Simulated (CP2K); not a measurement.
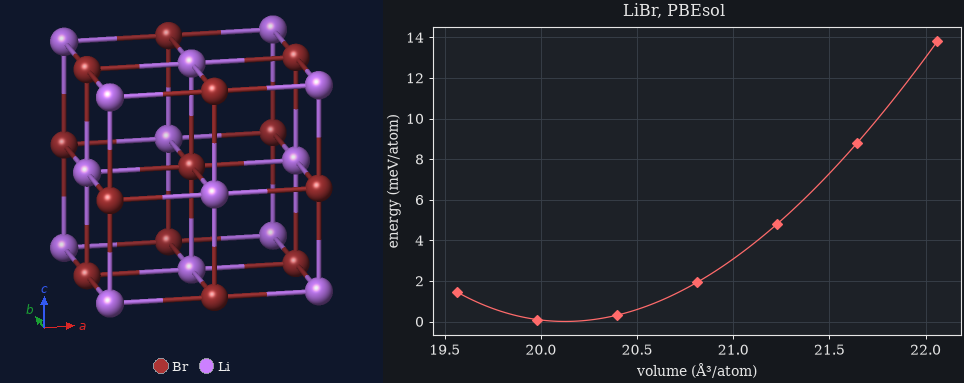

The figure shows the energy against volume for LiBr, space group Fm-3m (No. 225). The conventional cell is drawn beside the plot.

Structure:
```cif
data_structure
_symmetry_space_group_name_H-M 'P 1'
_symmetry_Int_Tables_number 1
_cell_length_a 3.8900
_cell_length_b 3.8900
_cell_length_c 3.8900
_cell_angle_alpha 60.000
_cell_angle_beta 60.000
_cell_angle_gamma 60.000
_cell_volume 41.62
loop_
_atom_site_label
_atom_site_type_symbol
_atom_site_fract_x
_atom_site_fract_y
_atom_site_fract_z
_atom_site_occupancy
Br1 Br 0.50000 0.50000 0.50000 1
Li1 Li 0.00000 0.00000 0.00000 1
```

Method: DFT in Gaussian orbitals with a plane-wave density, no spin polarisation; energies at scaled volumes of the given cell, shape and fractions fixed, counted from the fit's minimum, third-order Birch-Murnaghan fit (CP2K 2026.2). Level: PBEsol.

- k mesh: 8×8×8
- occupations: Fermi–Dirac
- smearing width: 0.0259 eV
- potentials: GTH PBE with UZH TZVP basis
- density cutoff: 6123 eV
- program settings: ngrids 4, basis sets Br TZVP-MOLOPT-PBE-GTH-q7, basis sets Li TZVP-MOLOPT-PBE-GTH-q3, cutoff ry 450 Ry, rel cutoff ry 60 Ry

From this curve and the settings, what does the calculation give for the pressure at the same points?

The pressure falls from 0.85 GPa at volume 19.56 Å³/atom to −2.11 GPa at 22.06 Å³/atom, and changes sign near 20.13 Å³/atom.

| volume (Å³/atom) | pressure (GPa) |
| --- | --- |
| 19.56 | 0.85 |
| 19.98 | 0.21 |
| 20.40 | −0.36 |
| 20.81 | −0.87 |
| 21.23 | −1.33 |
| 21.64 | −1.74 |
| 22.06 | −2.11 |

Time and hardware: the PBEsol equation of state behind this (2 atoms in its input) took 91 s on one thread of Arm Neoverse V1. The host was shared with other jobs.
